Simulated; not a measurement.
System: Cu.

```cif
data_structure
_symmetry_space_group_name_H-M 'P 1'
_symmetry_Int_Tables_number 1
_cell_length_a 2.7200
_cell_length_b 4.0873
_cell_length_c 4.0873
_cell_angle_alpha 90.000
_cell_angle_beta 90.000
_cell_angle_gamma 90.000
_cell_volume 45.44
loop_
_atom_site_label
_atom_site_type_symbol
_atom_site_fract_x
_atom_site_fract_y
_atom_site_fract_z
_atom_site_occupancy
Cu1 Cu 0.00000 0.25000 0.76468 1
Cu2 Cu 0.50000 0.75000 0.76468 1
Cu3 Cu 0.00000 0.75000 0.23532 1
Cu4 Cu 0.50000 0.25000 0.23532 1
```

Space group Cmme; a cell that goes back to a database of computed crystals (as listed there, or changed since), not necessarily the ambient phase; not relaxed (largest force 1.0 eV/Å); computed without spin polarisation.

Computed with DFT PBEsol, scalar-relativistic, plane waves, PAW.

Q: What can the converged valence pseudo-density and electron localisation function tell about the bonding?

A: Cu–Cu (2.36 Å): ρ at the midpoint is about 0.38 e/Å³; the ELF is about 0.20 at the midpoint (no shared electron pair shows on this line).
Cu–Cu (2.56 Å): ρ is about 0.26 e/Å³ halfway; the ELF is about 0.20 at the midpoint: no shared electron pair shows on this line.

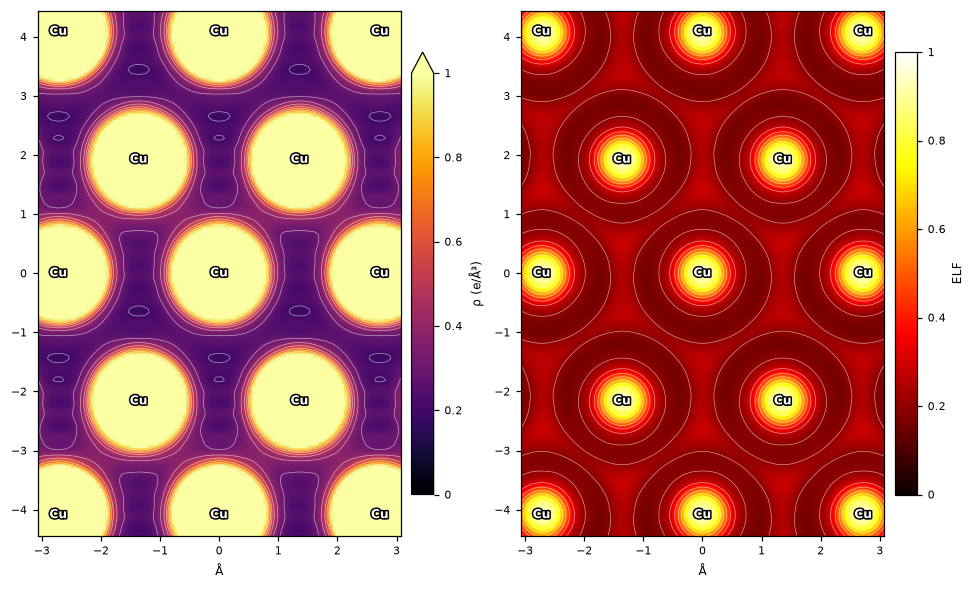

Computed valence pseudo-density and electron localisation function on the (010) plane of the conventional cell, in this order. 

Core electrons are frozen (PAW), and the valence fields are smoothed inside the atomic spheres.

Timing: the PBEsol single point behind this (2 atoms in its input) took 49 s of wall time on 2 threads of Intel Xeon at 2.5 GHz (Skylake/Cascade Lake), with a peak memory of 0.85 GiB. Command: `dft run input.yaml --threads 2 --pin off --max-ram 5120MiB --backend cpu --events-out ev --progress --plain --runs-dir out`. The host was shared with other jobs. The program was a development build.
